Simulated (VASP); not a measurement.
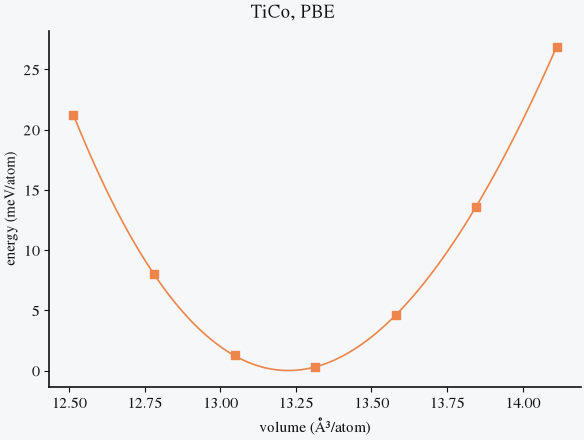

The plot gives the computed energy against volume for TiCo, space group Pm-3m (No. 221).

Cell as given: a = 2.986 Å, b = 2.986 Å, c = 2.986 Å, α = 90.00°, β = 90.00°, γ = 90.00°; 2 atoms.

How it was computed, with VASP 6.6.1: plane-wave DFT, collinear spins; energies at scaled volumes of the given cell, shape and fractions fixed, counted from the fit's minimum, third-order Birch-Murnaghan fit. Level: PBE, collinear spin.

```
       setting                                 value
        k mesh                                 9×9×9
   occupations                           Fermi–Dirac
smearing width                               0.05 eV
    potentials  VASP PAW PBE potentials, recommended
   wave cutoff                                520 eV
```

This calculation gives: equilibrium volume 13.22 Å³/atom and bulk modulus 162 GPa.

Now Ti is replaced by Al on all its sites, which gives AlCo in the same structure. How do these quantities change?

The equilibrium volume falls from 13.22 to 11.59 Å³/atom (−12 %) and the bulk modulus rises from 162 to 179 GPa (+10 %).

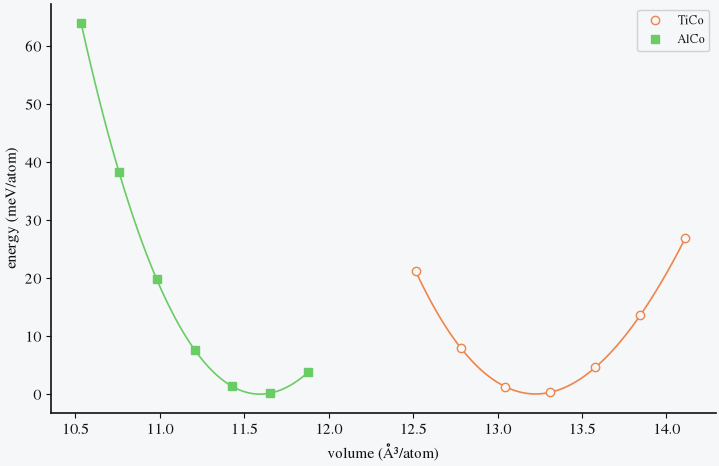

The two results together.

V0 and the bulk modulus come from third-order Birch–Murnaghan fits.

Wall time of the runs with 2 atoms in the input: PBE single point (2 runs), 15 to 30 s each; PBE equation of state (12 runs), 17 s to 3.5 min each. They ran on one MPI rank of Intel Xeon Platinum 8488C (Sapphire Rapids). Launch command: `mpirun -np 1 vasp_std > vasp.out`. This isn't a like-for-like benchmark. The hosts were shared, so the times are rough.
